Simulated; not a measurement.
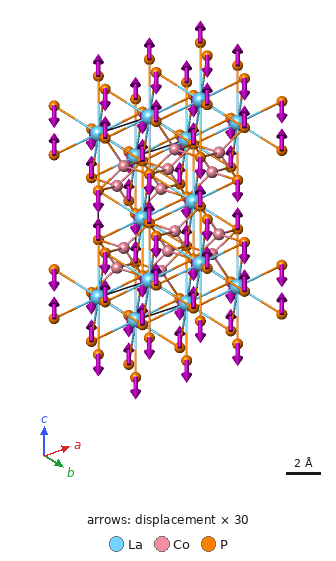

This is a relaxation of solid LaCo₂P₂ (set up in I4/mmm). The starting structure is drawn; purple arrows show the displacements (the part carried along by the change of the cell is left out), magnified 30 times.

The picture is a ball-and-stick view of the conventional cell (2 times the calculation's cell), repeated 2 × 1 × 1 with one cell outlined, seen from a free direction. Lengths and directions refer to the drawn axes.

The run lets cell and atoms move.

Method: Kohn-Sham DFT of a periodic cell, PBEsol, built-in PAW.

The input:
```yaml
crystal:
  lattice:
    - [-1.9001893235, 1.9001893235, 5.5070500327]
    - [1.9001893235, -1.9001893235, 5.5070500327]
    - [1.9001893235, 1.9001893235, -5.5070500327]
  atoms:
    - { symbol: La, position: [0.0, 0.0, 0.0] }
    - { symbol: Co, position: [0.25, 0.75, 0.5], spin: 2.0 }
    - { symbol: Co, position: [0.75, 0.25, 0.5], spin: 2.0 }
    - { symbol: P, position: [0.64965091, 0.64965091, 0.0] }
    - { symbol: P, position: [0.35034909, 0.35034909, 0.0] }
hamiltonian:
  xc: pbesol
  pseudopotentials: { kind: paw }
magnetization:
  spin_polarized: true
kpoints:
  mp_grid: { grid: [10, 10, 10] }
scf:
  occupations: { method: fermi_dirac, width: 0.05 }
output:
  forces: true
  stress: true
  eigenvalues: true
relax:
  f_tol: 0.01
  max_steps: 40
  cell: { stress_tol: 0.05, p_target: 2.0 }
```

Command:
```bash
dft run input.yaml --threads 2 --pin off --max-ram 5632MiB --backend cpu --events-out ev --progress --plain --runs-dir out
```

Q: Atoms of which element are displaced furthest, and by how much?

A: Phosphorus: up to 0.050 Å, against 0.000 Å for cobalt.

Q: What happened in the run?

A: The largest moves relative to the cell, 0.050 Å, are those of P atoms. Co and La stay in place. Cell: a = b 3.800 → 3.687 Å (−3.0 %), c 11.014 → 11.151 Å (+1.2 %). Volume −4.7 %. Some distances before and after: La–P 3.859 → 3.957 Å, La–P 3.152 → 3.069 Å, Co–P 2.198 → 2.183 Å. Among the angles between lasting bonds that change: P–Co–P 119.6° → 115.2°, P–Co–P 104.6° → 106.7°. The space group stays I4/mmm (No. 139). After 7 accepted moves (8 points after the start) the energy has fallen by 44.4 meV per cell of the calculation. With the target pressure of 2 GPa, the enthalpy E + pV changes by −91.3 meV per cell of the calculation. Largest force component: 0.29 eV/Å at the start, 0.00028 eV/Å at the end. The pressure goes from −3.66 to 1.98 GPa. The SCF was repeated once at an unchanged geometry on a basis and grid sized afresh for the cell, which shifted the energy by 1.1 meV per cell of the calculation at most. The run took 3.3 min on 2 threads of Intel(R) Xeon(R) Platinum 8259CL CPU @ 2.50GHz (Skylake/Cascade Lake) (shared host), peak memory 0.79 GiB.

Limits of the set-up: only the magnetic order of this start and cell was tried (total moment 0.6 μB per cell).
